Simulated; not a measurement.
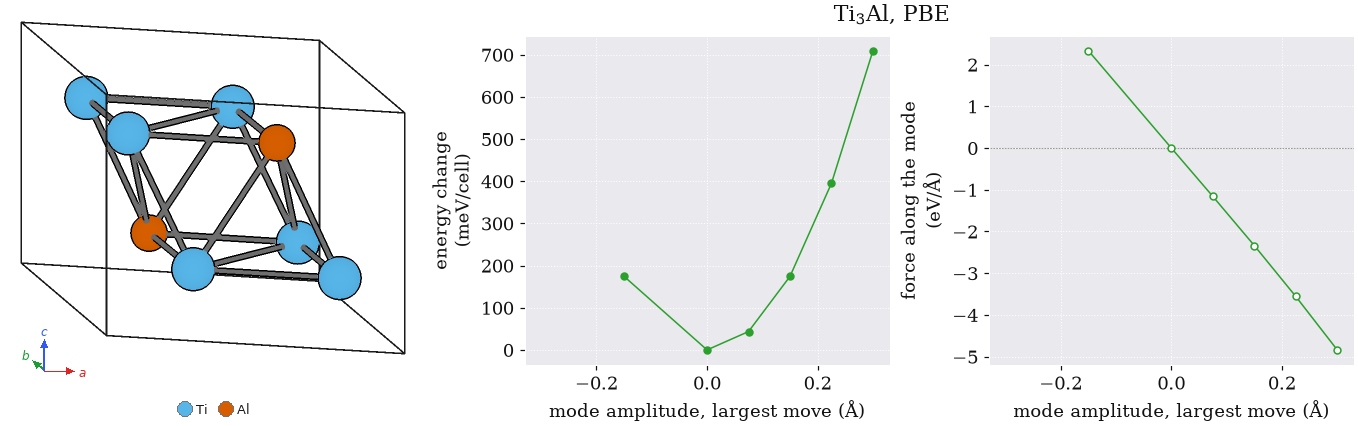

The plot gives the computed energy change and force along the mode against mode amplitude for Ti₃Al, space group P6_3/mmc (No. 194). The cell is drawn beside the plot.

Starting cell:
```xyz
8
Lattice="5.7553 0.0000 0.0000 -2.8777 4.9843 0.0000 0.0000 0.0000 4.6541" Properties=species:S:1:pos:R:3 pbc="T T T"
Ti    4.2896    0.8463    1.1635
Ti    1.4119    4.1380    3.4906
Ti    2.8777    3.2917    1.1635
Ti   -1.4119    4.1380    3.4906
Ti    1.4658    0.8463    1.1635
Ti    0.0000    1.6925    3.4906
Al    0.0000    3.3228    1.1635
Al    2.8777    1.6614    3.4906
```

Displacement pattern for amplitude 1 (x, y, z for each atom, in the order of the cell):
| atom | x | y | z |
| --- | --- | --- | --- |
| Ti1 | 0.08 | 0.08 | 0.00 |
| Ti2 | 0.87 | 0.43 | 0.00 |
| Ti3 | 0.05 | −1.00 | 0.00 |
| Ti4 | −0.08 | −0.08 | 0.00 |
| Ti5 | −0.87 | −0.43 | 0.00 |
| Ti6 | −0.05 | 1.00 | 0.00 |
| Al7 | 0.19 | 0.34 | 0.00 |
| Al8 | −0.19 | −0.34 | 0.00 |

Calculation: a normal mode of the cell frozen into a crystal at growing amplitude, by plane-wave density functional theory with PAW datasets, free energies less that of the undisturbed cell; scalar-relativistic. Level: PBE, no spin polarisation.

wave cutoff 420 eV; k mesh 12×12×8; occupations Gaussian; smearing width 0.15 eV; k shift (0, 0, 0) (mesh steps); start relaxed.

The points at mode amplitude −0.300 Å and −0.225 Å are left out of the plot. What values does the calculation give there?

```json
{"mode amplitude, largest move (Å)": "-0.300", "energy change (meV/cell)": "701.0", "force along the mode (eV/Å)": "4.70"}
{"mode amplitude, largest move (Å)": "-0.225", "energy change (meV/cell)": "393.5", "force along the mode (eV/Å)": "3.51"}
```

Timing: 8 of the runs behind this (PBE single point; inputs of 8 atoms) took 23 s to 1.9 min of wall time each (median 94 s), on 2 threads of Intel Xeon at 2.7 GHz. Launch command: `dft run input.yaml --threads 2 --pin off --max-ram 5120MiB --backend cpu --events-out ev --progress --plain --runs-dir out`. The hosts were shared with other jobs. The program was a development build.
